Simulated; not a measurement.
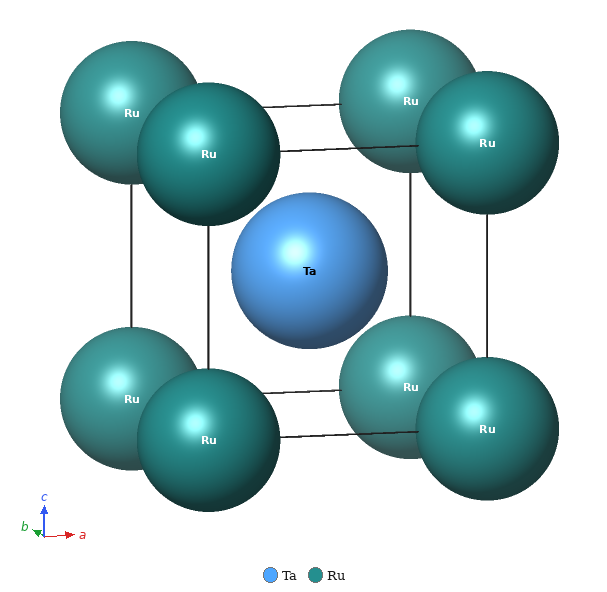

The figure gives a spheres-only picture of the atoms, viewed slightly off an axis. Atoms at the boundary of the conventional unit cell (the box) are drawn once for each face, edge or corner they touch.

TaRu, caesium chloride (CsCl, B2) type, space group Pm-3m (No. 221), a = 3.174 Å, b = 3.174 Å, c = 3.174 Å, α = 90.00°, β = 90.00°, γ = 90.00°. The structure was taken from a structure as deposited in the Crystallography Open Database. Earlier steps of the study may have refined or changed the cell and positions. It went into a calculation with the program.

This one geometry was computed with an electronic-structure code (DFT, plane waves, PAW) at four levels of theory: PBE, PBE with spin-orbit coupling, r2SCAN and PBEsol.

Which level gives the highest pressure at this volume, and what does that say about its equilibrium volume?

Answer. Highest: PBE (0.0 GPa) and PBE with spin-orbit coupling (0.0 GPa), which points to the largest equilibrium volume. Lowest, with the smallest volume: PBEsol (-8.2 GPa). Levels within 0.5 GPa of each other can't be told apart.

How does the band gap change with the level of theory?

Answer. All levels give a metal.

Collect the results in a table.

Answer.
| level | cutoff (eV) | k-mesh of the run's cell | gap (eV) | pressure (GPa) |
| --- | --- | --- | --- | --- |
| PBE | 420 | 14×14×14 | metal | 0.0 |
| PBE with spin-orbit coupling | 420 | 14×14×14 | metal | 0.0 |
| r2SCAN | 500 | 14×14×14 | metal | -4.6 |
| PBEsol | 420 | 14×14×14 | metal | -8.2 |

Gaps are taken on the k-mesh, the band path or extra points of each run.

Wall times with 2 atoms in the input: PBEsol single point, 27 s; PBE single point, 29 s; r2SCAN single point, 41 s; PBE single point with spin-orbit coupling, 43 s. They ran on one thread of Arm Neoverse V1 (where recorded). This isn't a like-for-like benchmark. Some hosts were shared with other jobs. The program was a development build.
